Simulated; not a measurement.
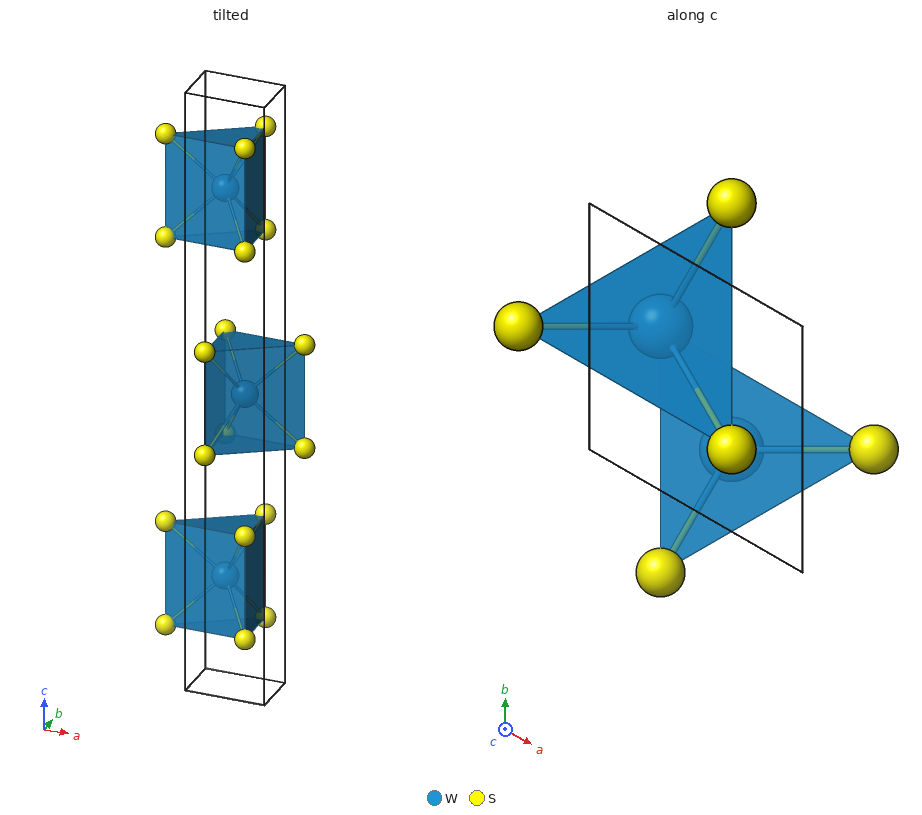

Crystal structure, polyhedral style, seen slightly off an axis and along the c axis. Thin lines show the conventional unit cell, with boundary atoms drawn in all their periodic places. Some neighbours outside the box are added.

The box has a = 3.122 Å, b = 3.122 Å, c = 18.094 Å, α = 90.00°, β = 90.00°, γ = 120.00°.

Pairs joined by sticks: S–W up to 3.01 Å (cut-off distances).

The composition is WS₂.

### What space-group symmetry does the structure have?

P-6m2 (No. 187), with W on 1f, W on 2h, S on 2i, S on 2i and S on 2h.

### Which atoms are bonded to W?

Each W has six S in a trigonal prismatic arrangement at about 2.4 Å. Some metal-metal contacts may not be counted.

### Does the bonding give isolated units, chains, sheets or a framework?

The contacts within bonding distance build WS2 layers parallel to (001).

### How do the coordination polyhedra connect to each other, and what are they?

The polyhedra are WS6 trigonal prisms; they share edges.

Origin of the cell: a structure listed in the Materials Project. Earlier steps of the study may have refined or changed the cell and positions. It went into a calculation with the program.

At this level of theory the cell isn't at rest (compressed, at 8 GPa), so its distances can differ from those at equilibrium, the more so the softer the solid.

Run time: the run behind this (9 atoms in its input, 3 SCF iterations) took 55 s on 2 threads of virtual AMD Turin (Zen 5), with a peak memory of 0.79 GiB. Launch command: `dft run input.yaml --threads 2 --pin off --max-ram 5120MiB --backend cpu --events-out ev --progress --plain --runs-dir out`. The host was shared with other jobs. The program was a development build.
